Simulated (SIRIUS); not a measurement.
# MgS: 7 runs along one coordinate

System: MgS (Fm-3m, 2 atoms in the cell).
Method: Kohn-Sham DFT of a periodic cell, PBE, dojo-sr-pbe-0.4.1-standard, no spin polarisation (SIRIUS 7.12.0).

The 7 runs differ only in the geometry, by an even scaling of the cell at fixed fractional positions. The structure derives from an entry of the Crystallography Open Database.

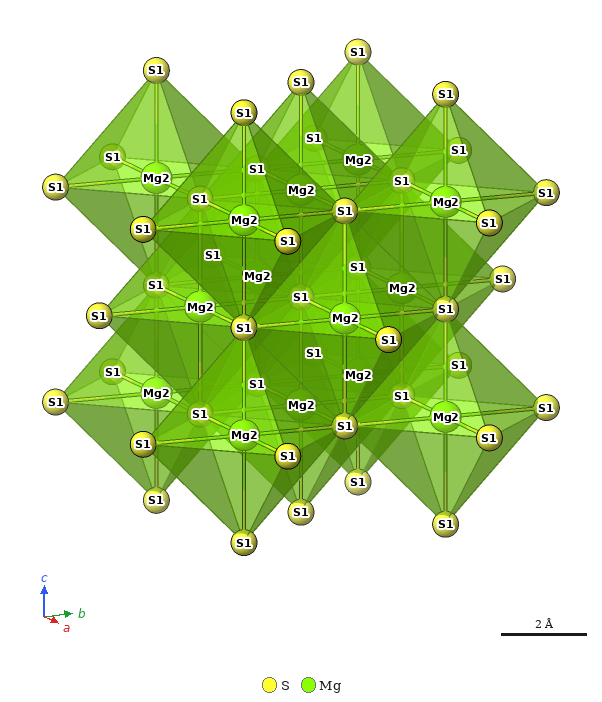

Figure 1. The structure of run 4 (polyhedral view of the cell 4 times as large as that of the calculation, set on its symmetry axes, seen slightly off an axis; polyhedra are completed across the faces of the cell; atoms are numbered from 1 in the order of the input).

**Input of run 4**
```
{
  "control": {
    "processing_unit": "cpu",
    "verbosity": 2,
    "num_bands_to_print": 15,
    "print_forces": true,
    "print_stress": true
  },
  "parameters": {
    "electronic_structure_method": "pseudopotential",
    "xc_functionals": ["XC_GGA_X_PBE", "XC_GGA_C_PBE"],
    "gk_cutoff": 9.2,
    "pw_cutoff": 18.4,
    "ngridk": [9, 9, 9],
    "shiftk": [0, 0, 0],
    "smearing": "fermi_dirac",
    "smearing_width": 0.0018374661,
    "num_bands": 15,
    "num_mag_dims": 0,
    "num_dft_iter": 100,
    "energy_tol": 1e-08,
    "density_tol": 1e-06
  },
  "iterative_solver": {
    "type": "davidson",
    "min_tolerance": 1e-10
  },
  "mixer": {
    "type": "anderson",
    "beta": 0.7,
    "max_history": 8
  },
  "settings": {
    "tol_ne": 1e-10
  },
  "unit_cell": {
    "lattice_vectors": [
      [0.0, 4.916405972133, 4.916405972133],
      [4.916405972133, 0.0, 4.916405972133],
      [4.916405972133, 4.916405972133, 0.0]
    ],
    "atom_coordinate_units": "lattice",
    "atom_types": ["S", "Mg"],
    "atom_files": {
      "Mg": "Mg.json",
      "S": "S.json"
    },
    "atoms": {
      "S": [
        [0.5, 0.5, 0.5]
      ],
      "Mg": [
        [0.0, 0.0, 0.0]
      ]
    }
  }
}
```

Command:
```bash
upf_to_json Mg.upf
upf_to_json S.upf
OMP_NUM_THREADS=1 sirius.scf --input=sirius.json --output=out.json --task=0
```

Run 6 has the same physical settings and fractional positions; its lattice vectors (Å) are:
```
   0.000000    2.635886    2.635886
   2.635886    0.000000    2.635886
   2.635886    2.635886    0.000000
```

**Results, with one run withheld**

| run | volume per atom (Å³) | free energy per atom, from the lowest run given (meV) | pressure (GPa) | gap on the mesh (eV) |
| --- | --- | --- | --- | --- |
| 1 | 16.553 | 26.45 | 6.74 | 3.05 |
| 2 | 16.905 | 13.87 | 4.71 | 3.00 |
| 3 | 17.257 | 5.54 | 2.88 | 2.96 |
| 4 | 17.609 | 1.03 | 1.22 | 2.92 |
| 5 | 17.962 | 0.00 | −0.28 | 2.87 |
| 6 | 18.314 | ? | ? | ? |
| 7 | 18.666 | 7.05 | −2.87 | 2.78 |

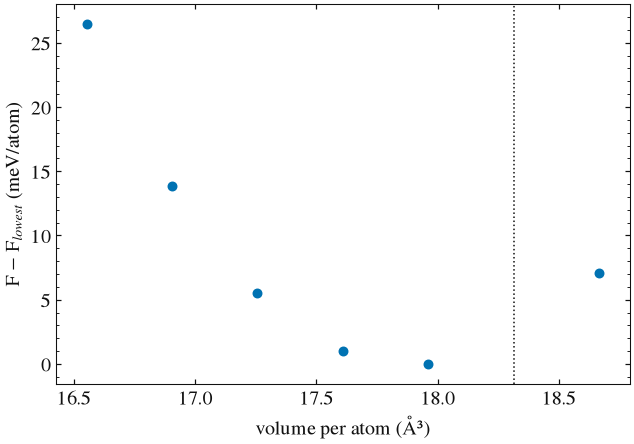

Figure 2. Free energy per atom of the runs given; the dotted line marks run 6.

Estimate the energy of run 6 from the others.

A cubic polynomial in V^(−2/3) (the Birch–Murnaghan form), fitted to the 6 runs given, misses them by under 0.01 meV per atom. With x = V^(−2/3) − 0.14853 Å⁻², it reads F = 2.3846 + 2061.1 x + 4.3528e+05 x² + 1.2713e+05 x³ (meV per atom). At run 6 it gives 2.11 meV per atom, and the run itself gives 2.10. The slope of the fit gives a pressure −dF/dV of −1.63 GPa there, and the run prints −1.64 GPa. The fit has its minimum at 17.896 Å³ per atom, where V d²F/dV² gives 73.8 GPa: the bulk modulus at this level, since symmetry fixes the shape and the positions. The gap on the mesh goes, without turning, from 3.05 eV in run 1 to 2.78 eV in run 7; run 6 has 2.83 eV. These are gaps of this functional on this mesh, which can miss the band edges; they aren't the measured gap.

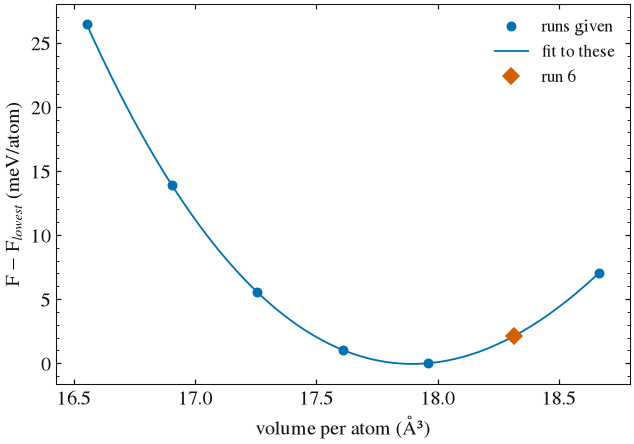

Figure 3. The fit and the withheld run.

**Some lines of the output (run 6)**
```
[...]
[find] Total energy                   :     -70.53836411 (Ha),    -141.07672821 (Ry)
[find] Free energy (E-TS)             :     -70.53836411 (Ha),    -141.07672821 (Ry)
[find] band gap (eV)                  :       2.82743803
[find] Efermi                         :       0.27199363
[find] Total energy                   :     -70.53836412 (Ha),    -141.07672824 (Ry)
[find] Free energy (E-TS)             :     -70.53836412 (Ha),    -141.07672824 (Ry)
[find] band gap (eV)                  :       2.82779263
[find] Efermi                         :       0.27199234
[find] band gap (eV)                  :       2.82779109
[find] Efermi                         :       0.27199264
[find] band gap (eV)                  :       2.82778079
[find] Efermi                         :       0.27199223
[find] band gap (eV)                  :       2.82778209
[find] Efermi                         :       0.27199169
```

Time and hardware: 7 timed runs behind this (PBE single point; inputs of 2 atoms) took 28 to 29 s of wall time each (median 28 s), on one thread of Intel Xeon Platinum 8488C (Sapphire Rapids). The hosts were shared with other jobs.
